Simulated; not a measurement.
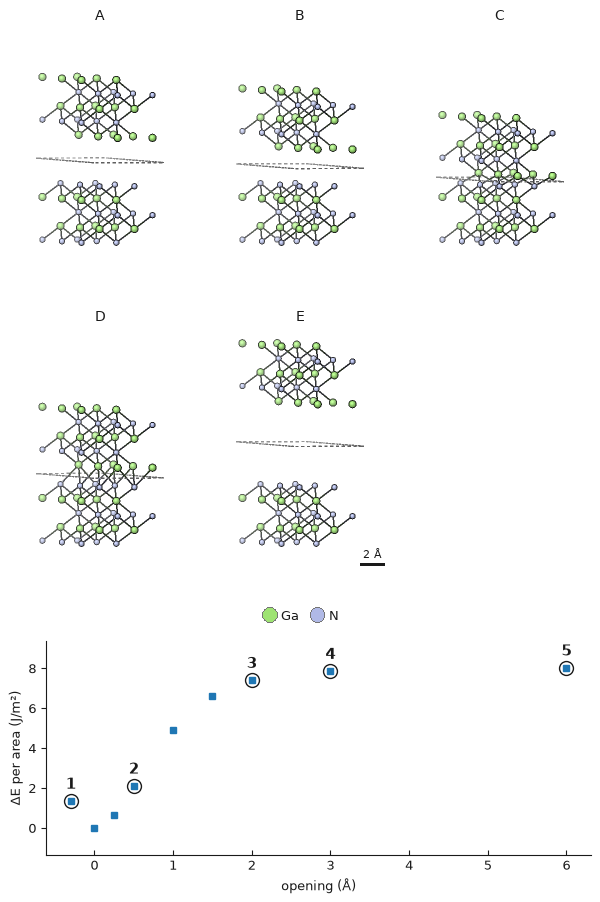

Energy scan for crystalline GaN (Fm-3m), in which the crystal is pulled apart rigidly along the normal of the (1 1 1) plane of the conventional cell, at a cut between a plane of N below and one of Ga above, 1.23 Å apart. One cut stands in each cell, which starts 14.8 Å high; nothing is relaxed, and the dashed outline marks the cut. The frames are shuffled; the numbered points of the plot belong to them. The picture is a ball-and-stick view of the layers on both sides of the cut, seen from the side, nearly along the cut plane.

Computed with an electronic-structure code, DFT PBE, scalar-relativistic, plane waves, PAW. Set-up: plane-wave cutoff 420 eV; k-point mesh 13 × 13 × 3; occupations gaussian; smearing width 0.05 eV; no spin polarisation. Energies (free energies at the smearing named) are counted from the relaxed crystal.

> Match the frames to the points.

Point 1 is frame C (the opening −0.30 Å, 1.4 J/m²); 2 is frame D (the opening 0.50 Å, 2.1 J/m²); 3 is frame B (the opening 2.00 Å, 7.4 J/m²); 4 is frame A (the opening 3.00 Å, 7.9 J/m²); 5 is frame E (the opening 6.00 Å, 8.0 J/m²). At the widest opening, 6.00 Å, the energy has risen by 8.0 J/m², where the curve has levelled off: this is the ideal work of separation, the sum of the two unrelaxed surface energies of a slab 14.8 Å thick. The steepest rise lies between 0.25 Å and 0.50 Å, with a mean traction of about 57 GPa. Pressing the cut together by 0.30 Å costs 1.4 J/m². The band gap on the mesh, 0.52 eV in the reference, closes at 0.25 Å, 0.50 Å, 1.00 Å, 1.50 Å, 2.00 Å, 3.00 Å, 6.00 Å.

Timing: 9 of the runs behind this (PBE single point; inputs of 12 atoms) needed 15 to 56 s of wall time each (median 32 s), on 2 threads of Arm Neoverse V1. Launch command: `dft run input.yaml --threads 2 --pin off --max-ram 5120MiB --backend cpu --events-out ev --progress --plain --runs-dir out`. The hosts were shared, and the program was a development build.
